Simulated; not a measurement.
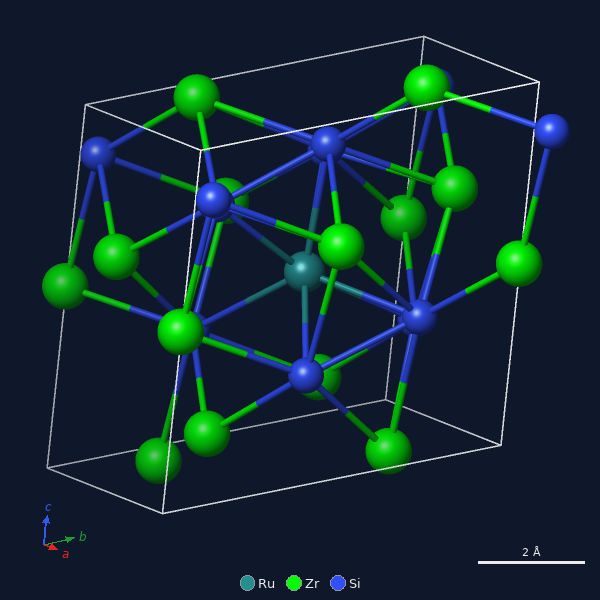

The image is a ball-and-stick drawing of a crystal, viewed slightly off an axis. The parallelepiped is the supercell. The host is ZrSi, in a cell of 16 sites, and the cell is neutral.

> Spot the defect.

Ruthenium on a zirconium site (a substitutional impurity). It is bonded to seven Si at about 2.6 to 3.1 Å. Not all metal-metal contacts are counted.

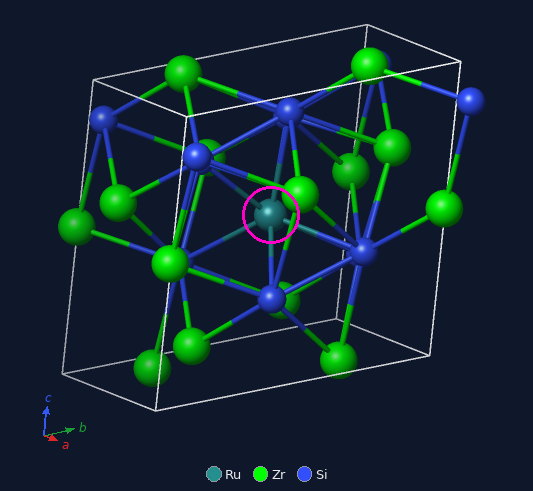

The same cell with a ring at the defect's site.

The atoms were relaxed in the host's cell with DFT PBE, scalar-relativistic, plane waves, PAW.

The PBE relaxation behind this (16 atoms in its input) took 8 min (wall time) on 4 threads of Intel Xeon at 2.7 GHz, with a peak memory of 1.8 GiB. The machine was shared with other jobs. The program was a development build.
